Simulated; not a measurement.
# CsAuBr$_{3}$: geometry relaxation

CsAuBr$_{3}$ (10 atoms in the cell), computed with DFT PBEsol, scalar-relativistic, plane waves, PAW, no spin polarisation.

The structure derives from an entry of the Crystallography Open Database. Figures and captions count atoms from 1; the log counts them from 0 in places.

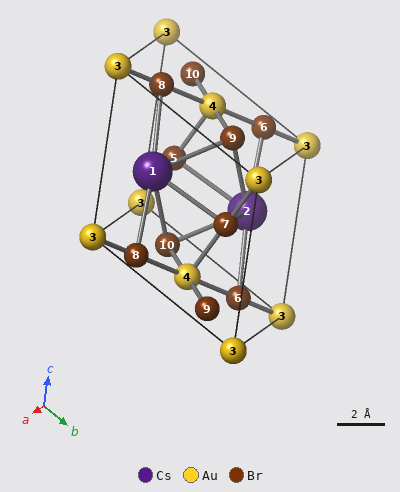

*The starting structure (ball-and-stick view of the cell of the calculation, seen slightly off an axis; atoms are numbered from 1 in the order of the input).*

**Input**
```yaml
crystal:
  lattice:
    - [-3.8226694888, 3.8226694888, 5.6308096291]
    - [3.8226694888, -3.8226694888, 5.6308096291]
    - [3.8226694888, 3.8226694888, -5.6308096291]
  atoms:
    - { symbol: Cs, position: [0.75, 0.25, 0.5] }
    - { symbol: Cs, position: [0.25, 0.75, 0.5] }
    - { symbol: Au, position: [0.0, 0.0, 0.0] }
    - { symbol: Au, position: [0.5, 0.5, 0.0] }
    - { symbol: Br, position: [0.230176151, 0.230176151, 0.4603523019] }
    - { symbol: Br, position: [0.230176151, 0.769823849, 0.0] }
    - { symbol: Br, position: [0.769823849, 0.769823849, 0.5396476981] }
    - { symbol: Br, position: [0.769823849, 0.230176151, 0.0] }
    - { symbol: Br, position: [0.7163829722, 0.7163829722, 0.0] }
    - { symbol: Br, position: [0.2836170278, 0.2836170278, 0.0] }
basis:
  ecutwfc: 420
kpoints:
  mp_grid: { grid: [8, 8, 8] }
hamiltonian:
  xc: pbesol
scf:
  occupations: { method: gaussian, width: 0.02 }
output:
  forces: true
  stress: true
  eigenvalues: true
  write_density: true
  write_potential: true
  elf: true
  volumetric_format: npy
relax:
  adjacent_minimum: "off"
  f_tol: 0.005
  max_steps: 80
  cell: { stress_tol: 0.05 }
```

Machine: 4 threads of Intel Xeon @ 2.50GHz (Skylake/Cascade Lake), 189 GiB of memory available, shared host.

Launched with:
```bash
dft run input.yaml --threads 4 --pin off --max-ram 10240MiB --backend cpu --events-out ev --progress --plain --runs-dir out
```

**Log**
```
Engine: dft, x86_64-unknown-linux-gnu
Pseudopotentials: kind: paw
Pseudopotential: Cs, paw, valence charge 9, recommended cutoff 420 eV (normal), Cs.paw
Pseudopotential: Au, paw, valence charge 19, recommended cutoff 420 eV (normal), Au.paw
Pseudopotential: Br, paw, valence charge 7, recommended cutoff 420 eV (normal), Br.paw
Functional definition: PBEsol
  exchange = pbesol_x
  correlation = pbesol_c
Crystal: 10 atoms, lattice volume = 329.128 Å³
Basis set: ecut = 420 eV, 6431 PW (Γ), exchange–correlation on 108×108×108 points (8 copies of the dense FFT grid, shifted against one another)
Bands: 59, of which v1, the nominal top of the filled ones, is band 49 counted from 1 (48 counted from 0)
Symmetry: 16 space group operations
Space group: I4/mmm (ITA 139), of the structure as read, at distance tolerance 6.9e-5 Å
k-points: 59 of 512
Non-local potential: Cs, projectors of the file, l = 0: 3, l = 1: 2, l = 2: 2, l = 3: 2
Non-local potential: Au, projectors of the file, l = 0: 3, l = 1: 2, l = 2: 2, l = 3: 1
Non-local potential: Br, projectors of the file, l = 0: 2, l = 1: 2, l = 2: 2
PAW form: soft (Blöchl's): semilocal exchange-correlation on the pseudo side does not see the compensation charge
PAW frozen core: Cs, regenerated for the run's functional, and the local potential with it (the file was generated under x = pbe(κ = 0.804, μ = 0.2195149727645171), c = pbe(β = 0.06672455060314922))
PAW frozen core: Au, regenerated for the run's functional, and the local potential with it (the file was generated under x = pbe(κ = 0.804, μ = 0.2195149727645171), c = pbe(β = 0.06672455060314922))
PAW frozen core: Br, regenerated for the run's functional, and the local potential with it (the file was generated under x = pbe(κ = 0.804, μ = 0.2195149727645171), c = pbe(β = 0.06672455060314922))
PAW one-centre angular grid: Cs, 194 points (default); XC on 64 Gauss nodes
PAW one-centre angular grid: Au, 590 points (default); XC on 64 Gauss nodes
PAW one-centre angular grid: Br, 110 points (default); XC on 64 Gauss nodes
Initial density: superposition of atomic densities (neutral atoms: chi_scale 0, normalization atom), corrected by the library's trained network
Initial wavefunctions: pseudopotential atomic-orbital guess
Functional: x = pbesol(κ = 0.804, μ = 0.12345679012345678), c = pbesol(β = 0.046)
SCF iter   1: F=—  HF=-53613.548494 eV  |F-HF|=—  |Δ(HF+E_count)|=         —  Δρ=2.36e-3  dr2=2.03e-2  ethr=1.77e-3  ⟨swp⟩=10.5  Hψ=17199  notcnv=0  defer=25
preconditioner: auto → Resta (q_TF=auto, 2.229 Å⁻¹)  ε∞=4.2  [insulator: Δε(μ)=0.392 eV  Ē_g=10.171 eV  σ=0.020 eV  W_gap=1.00  n_scr=58 (ndim 8)  ℏωp=18.1 eV  f_vac=0.036  D(μ)=0.00/eV (n_scr^D=0)  ε∞_Penn≈4.2]
SCF iter   2: F=—  HF=-53613.550431 eV  |F-HF|=—  |Δ(HF+E_count)|=   1.94e-3  Δρ=1.28e-3  dr2=6.60e-3  ethr=2.07e-5  ⟨swp⟩=3.0  Hψ=7634  notcnv=0  defer=156
SCF iter   3: F=—  HF=-53613.550301 eV  |F-HF|=—  |Δ(HF+E_count)|=   1.30e-4  Δρ=5.75e-4  dr2=1.34e-3  ethr=6.73e-6  ⟨swp⟩=2.2  Hψ=5927  notcnv=0  defer=156
SCF iter   4: F=—  HF=-53613.550253 eV  |F-HF|=—  |Δ(HF+E_count)|=   4.82e-5  Δρ=1.74e-4  dr2=1.00e-4  ethr=1.36e-6  ⟨swp⟩=2.0  Hψ=5953  notcnv=0  defer=156
SCF iter   5: F=—  HF=-53613.550286 eV  |F-HF|=—  |Δ(HF+E_count)|=   3.29e-5  Δρ=9.12e-5  dr2=4.29e-5  ethr=1.02e-7  ⟨swp⟩=2.4  Hψ=5632  notcnv=0  defer=156
SCF iter   6: F=—  HF=-53613.550213 eV  |F-HF|=—  |Δ(HF+E_count)|=   7.26e-5  Δρ=3.79e-5  dr2=8.46e-6  ethr=4.38e-8  ⟨swp⟩=2.1  Hψ=4927  notcnv=0  defer=156
SCF iter   7: F=—  HF=-53613.550214 eV  |F-HF|=—  |Δ(HF+E_count)|=   7.72e-7  Δρ=8.61e-6  dr2=4.90e-7  ethr=8.64e-9  ⟨swp⟩=2.0  Hψ=4853  notcnv=0  defer=156
SCF iter   8: F=-53613.550214 eV  HF=-53613.550214 eV  |F-HF|=3.14e-9  |Δ(HF+E_count)|=   4.29e-7  Δρ=2.52e-6  dr2=5.23e-8  ethr=1.02e-10  ⟨swp⟩=19.0  Hψ=29310  notcnv=0
the search or the solves at the SCF's close seem to have found levels that the self-consistency loop had missed (the run counts 1). By its estimate they hold under 1e-12 electrons; where the run keeps them, the occupations were computed again with them
SCF 1 converged in 8 iterations: F = -53613.550214 eV  dr2 = 5.23e-8
  greatest PAW one-centre occupation: 1.001 electrons in one spin orbital (limit 2), on the Au atom at site 2 (counted from 0), in its partial waves of l = 0
relax step   1: F+E_penalty+E_count = -53613.55021441 eV  Δ(F+E_penalty+E_count) = +0.000e0 eV  max|allowed force component| = 4.049e-3 eV/Å  Δτ_max = 0.0000 Å  P = +0.004 GPa  Ω = 329.128 Å³  (8 SCF iters, dr2 threshold 1.00e-7 eV, accepted)
Initial density: handed on by an earlier stage of this run
Initial wavefunctions: pseudopotential atomic-orbital guess (no wavefunctions were taken with the density)
iter 1 solved again at ethr=1.44e-6 eV; its pass at ethr=3.10e-3 eV (dr2=1.41e-3 eV) is discarded
SCF iter   1: F=—  HF=-53613.550308 eV  |F-HF|=—  |Δ(HF+E_count)|=         —  Δρ=4.90e-6  dr2=8.21e-8  ethr=1.44e-6  ⟨swp⟩=4.9  Hψ=26903  notcnv=0
eigensolver tolerance schedule: the retry pair's looser diagonalisation over-reported the residual by 17212.84 of it (diagonalisation noise at an unbounded share of the residual, at the tolerance the schedule requests for it); recorded, not acted on — ethr = c·dr2/N_el stays at c = 1.0e-1
preconditioner: auto → Resta (q_TF=auto, 2.229 Å⁻¹)  ε∞=4.2  [insulator: Δε(μ)=0.397 eV  Ē_g=10.184 eV  σ=0.020 eV  W_gap=1.00  n_scr=58 (ndim 8)  ℏωp=18.1 eV  f_vac=0.033  D(μ)=0.00/eV (n_scr^D=0)  ε∞_Penn≈4.2]
SCF iter   2: F=—  HF=-53613.550214 eV  |F-HF|=—  |Δ(HF+E_count)|=   9.34e-5  Δρ=2.31e-6  dr2=2.74e-8  ethr=8.38e-11  ⟨swp⟩=4.0  Hψ=10989  notcnv=0
SCF iter   3: F=—  HF=-53613.550214 eV  |F-HF|=—  |Δ(HF+E_count)|=   5.20e-9  Δρ=1.26e-6  dr2=1.05e-8  ethr=2.80e-11  ⟨swp⟩=1.3  Hψ=3950  notcnv=0
SCF iter   4: F=—  HF=-53613.550214 eV  |F-HF|=—  |Δ(HF+E_count)|=   6.64e-9  Δρ=6.67e-7  dr2=1.86e-9  ethr=1.07e-11  ⟨swp⟩=2.1  Hψ=5400  notcnv=0
SCF iter   5: F=—  HF=-53613.550214 eV  |F-HF|=—  |Δ(HF+E_count)|=  2.76e-10  Δρ=4.68e-7  dr2=4.67e-10  ethr=1.90e-12  ⟨swp⟩=2.0  Hψ=6231  notcnv=0
SCF iter   6: F=—  HF=-53613.550214 eV  |F-HF|=—  |Δ(HF+E_count)|=  5.09e-11  Δρ=2.25e-7  dr2=1.09e-10  ethr=1.00e-12  ⟨swp⟩=1.1  Hψ=3467  notcnv=0
SCF iter   7: F=-53613.550214 eV  HF=-53613.550214 eV  |F-HF|=2.18e-11  |Δ(HF+E_count)|=  2.18e-11  Δρ=1.19e-7  dr2=2.02e-11  ethr=1.00e-12  ⟨swp⟩=8.5  Hψ=18006  notcnv=0
the search or the solves at the SCF's close seem to have found levels that the self-consistency loop had missed (the run counts 1). By its estimate they hold under 1e-12 electrons; where the run keeps them, the occupations were computed again with them
SCF 2 converged in 7 iterations: F = -53613.550214 eV  dr2 = 2.02e-11
relax step   2: F+E_penalty+E_count = -53613.55021443 eV  Δ(F+E_penalty+E_count) = -1.842e-8 eV  max|allowed force component| = 4.055e-3 eV/Å  Δτ_max = 0.0000 Å  P = +0.004 GPa  Ω = 329.128 Å³  stress off target by 4.47e-3 GPa  SCF on the basis re-selected at this cell (its energy is not comparable with the rows above)  (7 SCF iters)
```

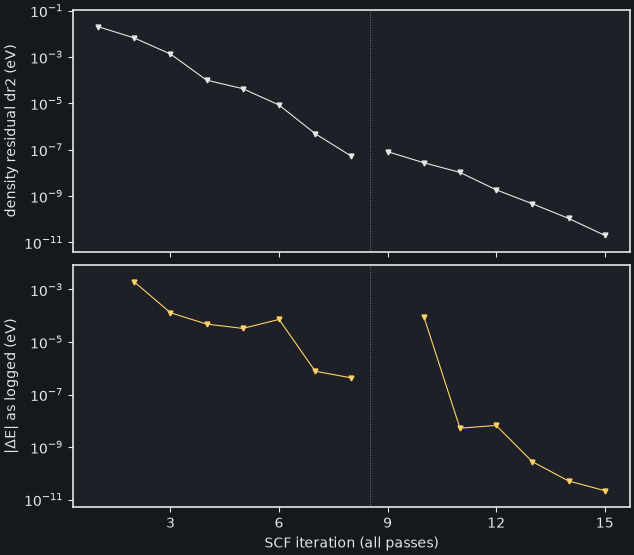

*Convergence of the self-consistent field: density residual dr2 and size of the energy change against the SCF iteration. The dotted lines part the SCF passes of the relaxation: geometry steps, rejected trials and re-solves on a re-selected basis.*

The passes take 8 and 7 iterations.

```
basis re-selected at this cell: Δ(F+E_penalty+E_count) = -1.842e-8 eV, ΔP = -0.000 GPa vs the last step (what re-selecting the basis moved, of the pressure what is left beyond the Pulay correction that the steps carried, after the strain that the cell walked since its last selection, with what the two solves' SCF thresholds leave and, on support functions, any second-order correction that the steps lacked; it is no measure of the basis error at this ecutwfc). This SCF's stress stands 4.47e-3 GPa from its target on what of the cell is left free (relax.cell.stress_tol is 5.00e-2 GPa) and its largest allowed force component is 4.05e-3 eV/Å (relax.f_tol is 5.00e-3 eV/Å): within both
SCF converged after 7 iterations
Free energy (F): -53613.550214 eV
Harris-Foulkes:  -53613.550214 eV  (|F-HF|=2.18e-11)
Internal energy: -53613.550214 eV  (E = F + TS)
E sigma→0 (E₀):  -53613.550214 eV
Fermi energy:    4.926476 eV
--- Per-component energies (eV) ---
  E_band       = -1121.026776
  E_kinetic    = 2292.061101
  E_local      = -9453.915623  (includes V_loc(G=0)·N_el)
  E_nonlocal   = 641.109312
  E_hartree    = 3831.714533
  E_xc         = -2365.408913
  E_vxc        = -1421.768295  (∫ρ·V_xc dr)
  E_paw        = -42316.577630  (= ΣΔE_a)
  E_vpaw       = -841.945112  (= ΣTr[D̂ρ^β])
  E_aug_tail   = 0.002748  (compensation charges beyond the density's cutoff)
  E_ewald      = -6243.996641
  E_core_change = 1.460900  (= ΣΔE_core)
  E_smearing   = -0.000000  (= −TS)
  E_closure    = 0.000000  (closes the sum)
  Σ components = -53613.550214   (vs F -53613.550214, Δ=0.00e0)
--- Forces (eV/Å), atoms counted from 1 ---
  atom   1  Cs     0.00000000    -0.00000000     0.00000000
  atom   2  Cs    -0.00000000     0.00000000     0.00000000
  atom   3  Au     0.00000000     0.00000000     0.00000000
  atom   4  Au     0.00000000     0.00000000     0.00000000
  atom   5  Br     0.00405482     0.00405482     0.00000000
  atom   6  Br    -0.00405482     0.00405482     0.00000000
  atom   7  Br    -0.00405482    -0.00405482     0.00000000
  atom   8  Br     0.00405482    -0.00405482     0.00000000
  atom   9  Br     0.00000000    -0.00000000     0.00226966
  atom  10  Br     0.00000000    -0.00000000    -0.00226966
  max |Σ_I F_I| component: 2.78e-17 eV/Å
--- Stress (GPa, compression-positive) ---
        0.003442       0.000000       0.000000
        0.000000       0.003442       0.000000
        0.000000       0.000000       0.004473
  P = ⅓ Tr σ = 0.0038 GPa (0.038 kbar)
--- Band table (eV; the first three rows and the last of 59) ---
  k-point 0: bands = ["-100.6318", "-99.7520", "-52.2019", "-52.2019", "-51.6663", "-51.4036", "-51.0511", "-51.0511", "-15.6190", "-15.6085", "-10.0469", "-9.4986", "-9.4986", "-9.4719", "-9.4461", "-9.3407", "-2.5807", "-2.5807", "-2.5592", "-2.4726", "-2.4576", "-2.4576", "-1.4806", "-0.9642", "-0.5620", "0.0094", "0.5976", "0.5976", "1.0645", "1.0645", "1.1633", "1.1633", "1.3193", "1.6720", "1.8155", "1.9444", "3.0207", "3.0207", "3.0466", "3.2129", "3.2692", "3.4021", "3.4021", "3.4192", "3.4192", "3.9016", "3.9532", "3.9593", "3.9593", "6.2461", "7.0944", "8.8880", "9.3027", "9.3784", "9.5000", "9.5413", "9.5413", "10.2519", "10.7736"]
  k-point 1: bands = ["-100.6318", "-99.7520", "-52.2019", "-52.2019", "-51.6663", "-51.4036", "-51.0511", "-51.0511", "-15.6183", "-15.6090", "-10.0272", "-9.5575", "-9.5002", "-9.4513", "-9.4340", "-9.3424", "-2.5668", "-2.5548", "-2.5461", "-2.4670", "-2.4546", "-2.4518", "-1.3918", "-0.9412", "-0.5613", "0.0137", "0.5751", "0.6264", "0.7118", "1.0769", "1.0847", "1.1612", "1.3683", "1.7136", "1.7963", "2.1406", "2.9832", "3.0248", "3.0698", "3.1593", "3.1641", "3.2465", "3.3820", "3.4088", "3.4212", "3.8197", "3.8913", "3.9538", "4.3475", "5.9493", "7.1347", "9.0567", "9.4619", "9.4710", "9.5872", "9.7040", "9.8889", "10.4030", "10.7946"]
  k-point 2: bands = ["-100.6318", "-99.7520", "-52.2019", "-52.2019", "-51.6663", "-51.4036", "-51.0511", "-51.0511", "-15.6166", "-15.6101", "-9.9777", "-9.6310", "-9.5041", "-9.4671", "-9.4084", "-9.3465", "-2.5325", "-2.5137", "-2.4898", "-2.4540", "-2.4467", "-2.4380", "-1.2552", "-0.8909", "-0.5734", "0.0224", "0.4381", "0.5168", "0.6969", "0.9739", "1.1155", "1.1565", "1.4174", "1.7241", "1.7596", "2.3287", "2.8810", "2.9026", "2.9700", "3.0058", "3.1081", "3.2084", "3.2949", "3.4114", "3.4507", "3.6798", "3.7646", "3.9418", "4.2778", "5.8480", "7.4406", "9.5134", "9.8407", "9.8890", "9.9788", "10.1288", "10.3185", "10.6621", "10.8125"]
  k-point 58: bands = ["-100.6318", "-99.7520", "-52.2019", "-52.2019", "-51.6663", "-51.4036", "-51.0511", "-51.0511", "-15.6156", "-15.6104", "-9.9811", "-9.5690", "-9.5065", "-9.5065", "-9.4432", "-9.3450", "-2.4941", "-2.4941", "-2.4296", "-2.4296", "-2.4254", "-2.3998", "-1.2663", "-0.9645", "-0.6644", "-0.1245", "0.6962", "0.6962", "0.9978", "0.9978", "1.1056", "1.1056", "1.7116", "1.7602", "1.9440", "1.9444", "2.2542", "2.8710", "2.8874", "2.8874", "3.0461", "3.0688", "3.2179", "3.2179", "3.4381", "3.4381", "3.7709", "3.7709", "3.8868", "6.2400", "8.6512", "10.1298", "10.3471", "10.5503", "10.7099", "10.7099", "10.9429", "10.9806", "11.0743"]
--- Relaxed structure (1 steps of the walk, 1 accepted, 1 SCFs on fresh bases) ---
  F+E_penalty+E_count = -53613.55021443 eV   max|allowed force component| = 4.055e-3 eV/Å   (the final SCF, on the basis selected at the relaxed cell)
  cell:  # Å, volume = 329.1276 Å³
    - [-3.8226694888, 3.8226694888, 5.6308096291]
    - [3.8226694888, -3.8226694888, 5.6308096291]
    - [3.8226694888, 3.8226694888, -5.6308096291]
  atoms:
    - { symbol: Cs, position: [0.75, 0.24999999999999997, 0.49999999999999994] }
    - { symbol: Cs, position: [0.24999999999999997, 0.75, 0.49999999999999994] }
    - { symbol: Au, position: [0.0, 0.0, 0.0] }
    - { symbol: Au, position: [0.5, 0.5, 0.0] }
    - { symbol: Br, position: [0.230176150975, 0.230176150975, 0.46035230195] }
    - { symbol: Br, position: [0.230176150975, 0.769823849025, 0.0] }
    - { symbol: Br, position: [0.769823849025, 0.769823849025, 0.53964769805] }
    - { symbol: Br, position: [0.769823849025, 0.230176150975, 0.0] }
    - { symbol: Br, position: [0.7163829722, 0.7163829722, 0.0] }
    - { symbol: Br, position: [0.2836170278, 0.2836170278, 0.0] }
```

**Trajectory as extended XYZ (Å, eV, eV/Å), 2 frames, from step=1 to step=2**
```
10
Lattice="-3.8227 3.8227 5.6308 3.8227 -3.8227 5.6308 3.8227 3.8227 -5.6308" Properties=species:S:1:pos:R:3:forces:R:3 step=1 energy=-53613.55021 pressure_GPa=0.00
Cs    0.0000    3.8227    2.8154    0.0000   0.0000   0.0000
Cs    3.8227    0.0000    2.8154    0.0000   0.0000   0.0000
Au    0.0000    0.0000    0.0000    0.0000   0.0000   0.0000
Au    0.0000    0.0000    5.6308    0.0000   0.0000   0.0000
Br    1.7598    1.7598    0.0000    0.0040   0.0040   0.0000
Br    2.0629   -2.0629    5.6308   -0.0040   0.0040   0.0000
Br    2.0629    2.0629    5.6308   -0.0040  -0.0040   0.0000
Br   -2.0629    2.0629    5.6308    0.0040  -0.0040   0.0000
Br    0.0000    0.0000    8.0676    0.0000   0.0000   0.0023
Br    0.0000    0.0000    3.1940    0.0000   0.0000  -0.0023
10
Lattice="-3.8227 3.8227 5.6308 3.8227 -3.8227 5.6308 3.8227 3.8227 -5.6308" Properties=species:S:1:pos:R:3:forces:R:3 step=2 energy=-53613.55021 pressure_GPa=0.00
Cs    0.0000    3.8227    2.8154    0.0000   0.0000   0.0000
Cs    3.8227    0.0000    2.8154    0.0000   0.0000   0.0000
Au    0.0000    0.0000    0.0000    0.0000   0.0000   0.0000
Au    0.0000    0.0000    5.6308    0.0000   0.0000   0.0000
Br    1.7598    1.7598    0.0000    0.0041   0.0041   0.0000
Br    2.0629   -2.0629    5.6308   -0.0041   0.0041   0.0000
Br    2.0629    2.0629    5.6308   -0.0041  -0.0041   0.0000
Br   -2.0629    2.0629    5.6308    0.0041  -0.0041   0.0000
Br    0.0000    0.0000    8.0676    0.0000   0.0000   0.0023
Br    0.0000    0.0000    3.1940    0.0000   0.0000  -0.0023
```

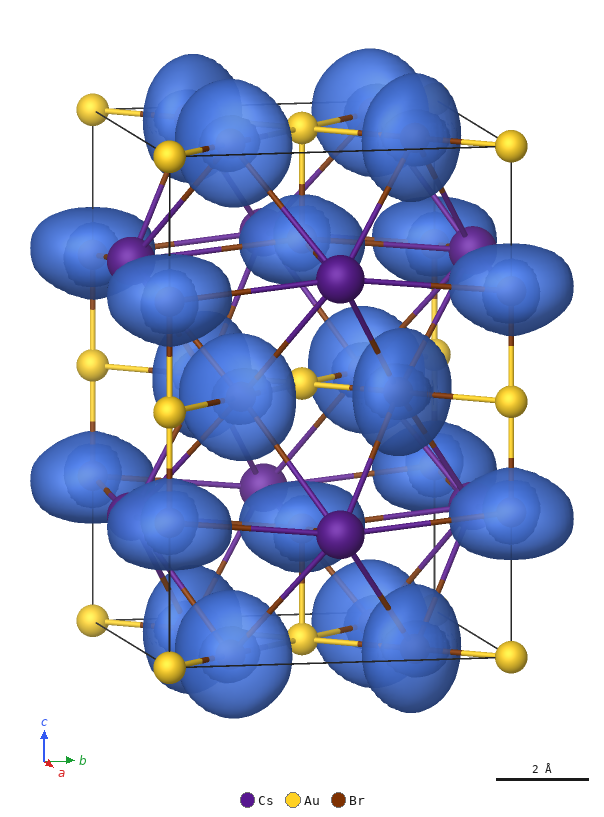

*Isosurface of the ELF at 0.75 (blue), seen slightly off an axis. Core shells and regions of very low density are left out. Sticks mark near contacts. The outline is the cell set on symmetry axes.*

Values along some short contacts: Au–Br (2.44 Å): the ELF is about 0.40 at the midpoint. Cs–Br (3.84 Å): the ELF is about 0.05 at the midpoint (two separate closed shells). The plotted fields are those of the smooth pseudo-waves, so they aren't physical inside the PAW spheres.

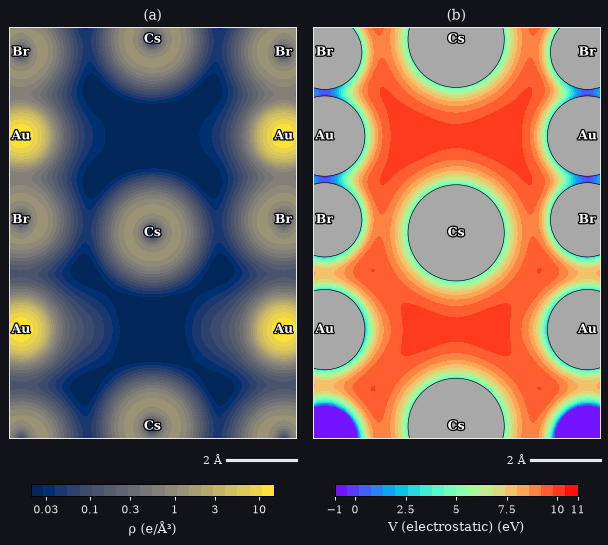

*(a) valence pseudo-density; (b) electrostatic potential energy of an electron on the (100) plane of the conventional cell. Grey discs, where drawn, cover atomic cores.*

Atoms in the plane: Cs, Au and Br. Au–Br (2.44 Å): ρ is about 0.62 e/Å³ halfway. Cs–Br (3.84 Å): ρ at the midpoint is about 0.05 e/Å³. Away from the nuclei the density in this plane falls to 0.008 e/Å³ at its lowest. Outside the cores the potential energy rises away from the atoms and is highest about 2.1 Å from the nearest atoms; outside the discs it spans about 11 eV, and its zero is arbitrary.

**Summary**

| quantity | value |
| --- | --- |
| outcome | converged |
| space group (tolerance 0.01 Å) | I4/mmm (139) |
| electrons treated | 98 |
| free energy | −53613.5502 eV |
| Fermi energy | 4.926 eV |
| gap on the k-point mesh | 0.40 eV |
| pressure | 0.00 GPa |
| final volume | 329.13 Å³ |
| largest force (length of the vector) at the end | 0.006 eV/Å |
| final cell | a = 7.806 Å, b = 7.806 Å, c = 7.806 Å, α = 121.36°, β = 121.36°, γ = 87.67° |
| wall time | 1.8 min (CPU time 5.9 min) |
| peak memory | 1.4 GiB |

**Remarks**

Spin–orbit coupling is left out, which matters for Au.
